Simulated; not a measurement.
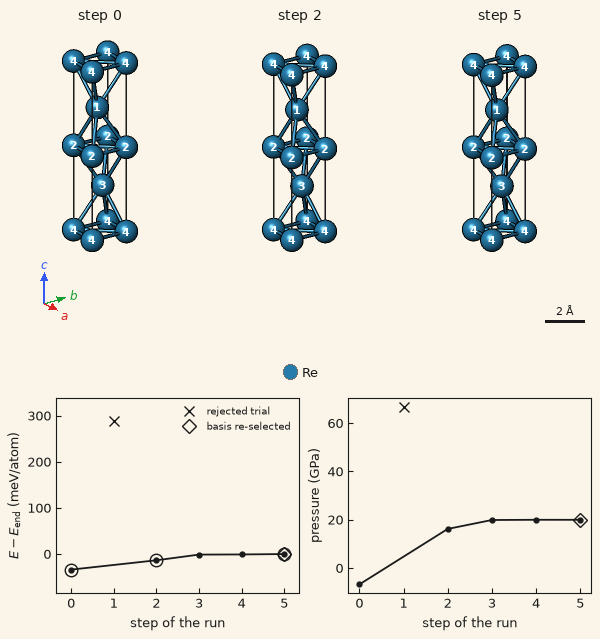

Frames of a relaxation of crystalline Re (set up in P6_3/mmc), marked on the history of the run. The picture is a ball-and-stick view of the cell of the calculation, seen slightly off an axis.

The run lets cell and atoms move.

These are results of an electronic-structure code, Kohn-Sham DFT of a periodic cell, PBEsol, built-in PAW, not measurements.

The input:
```yaml
crystal:
  lattice:
    - [2.7663873939, 0.0, 0.0]
    - [-1.3831936969, 2.3957617598, 0.0]
    - [0.0, 0.0, 8.93884516]
  atoms:
    - { symbol: Re, position: [0.6666666667, 0.3333333333, 0.75] }
    - { symbol: Re, position: [0.0, 0.0, 0.5] }
    - { symbol: Re, position: [0.3333333333, 0.6666666667, 0.25] }
    - { symbol: Re, position: [0.0, 0.0, 0.0] }
hamiltonian:
  xc: pbesol
  pseudopotentials: { kind: paw }
kpoints:
  mp_grid: { grid: [11, 11, 3] }
scf:
  occupations: { method: fermi_dirac, width: 0.05 }
output:
  forces: true
  stress: true
  eigenvalues: true
  write_density: true
  write_potential: true
  elf: true
  volumetric_format: npy
relax:
  f_tol: 0.01
  max_steps: 40
  cell: { stress_tol: 0.05, p_target: 20.0 }
```

Run as
```bash
dft run input.yaml --threads 2 --pin off --max-ram 5632MiB --backend cpu --events-out ev --progress --plain --runs-dir out
```

Question: Describe the path.

Answer: The energy rises by 33.8 meV per atom in 3 accepted moves (5 points after the start). With the target pressure of 20 GPa, the enthalpy E + pV changes by −81.4 meV per atom. All forces vanish by symmetry, so only the cell relaxes. Pressure: −6.76 GPa at the start and 19.99 GPa at the end. The line search rejected the trial step at point 1 of the run, counted from 0. The SCF was repeated once at an unchanged geometry on a basis and grid sized afresh for the cell, which shifted the energy by 0.9 meV per atom at most. The atoms keep their places relative to the cell (all moves are under 0.005 Å). The drawn cell changes as follows: a = b 2.766 → 2.708 Å (−2.1 %), c 8.939 → 8.749 Å (−2.1 %); the volume changes by −6.2 %. Some distances before and after: Re1–Re1 2.766 → 2.708 Å, Re1–Re2 2.747 → 2.689 Å. The space group stays P6_3/mmc (No. 194). Cost: 16 s on 2 threads of Intel(R) Xeon(R) Platinum 8259CL CPU @ 2.50GHz (Skylake/Cascade Lake) (shared host), peak memory 0.43 GiB. Energy changes below include the shifts from bases selected anew. From step 0 to 2: volume −5.5 %, energy +20.2 meV per atom. From step 2 to 5: volume −0.8 %, energy +13.5 meV per atom.
